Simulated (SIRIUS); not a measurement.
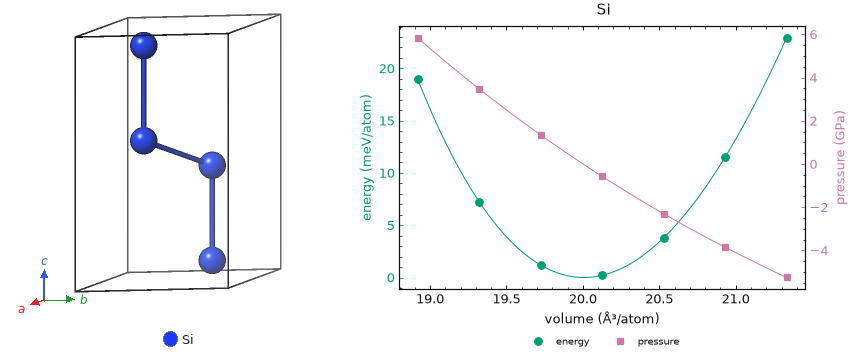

Energy and pressure against volume for Si, space group P6_3/mmc (No. 194). The conventional cell is drawn beside the plot.

A third-order Birch–Murnaghan fit gives V0 = 20.01 Å³/atom, B0 = 93.3 GPa and B′ = 4.2. The energy is 18.98 meV/atom at volume 18.92 Å³/atom and 22.94 meV/atom at 21.33 Å³/atom; the lowest computed point is at volume 20.13 Å³/atom (0.20 meV/atom), in a single well. The pressure falls from 5.85 GPa at volume 18.92 Å³/atom to −5.25 GPa at 21.33 Å³/atom, and changes sign near 20.01 Å³/atom.

Computed with SIRIUS 7.12.0: plane-wave DFT, no spin polarisation; energies at scaled volumes of the given cell, shape and fractions fixed, counted from the fit's minimum, third-order Birch-Murnaghan fit. Level: PBEsol.

- k mesh: 8×8×4
- occupations: Fermi–Dirac
- smearing width: 0.05 eV
- potentials: dojo sr pbesol 0.4.1 standard
- wave cutoff: 489.8 eV
- density cutoff: 1959 eV

Cell as given: a = 3.831 Å, b = 3.831 Å, c = 6.333 Å, α = 90.00°, β = 90.00°, γ = 120.00°; 4 atoms.

Note: the atomic fractions, and in a volume scan the shape, are frozen while scaling, which makes layered, chain and framework solids too stiff.

Run time: a run of the PBEsol equation of state behind this (4 atoms in its input) took 71 s of wall time on one thread of AMD EPYC 9R45 (Zen 5). The host was shared with other jobs.
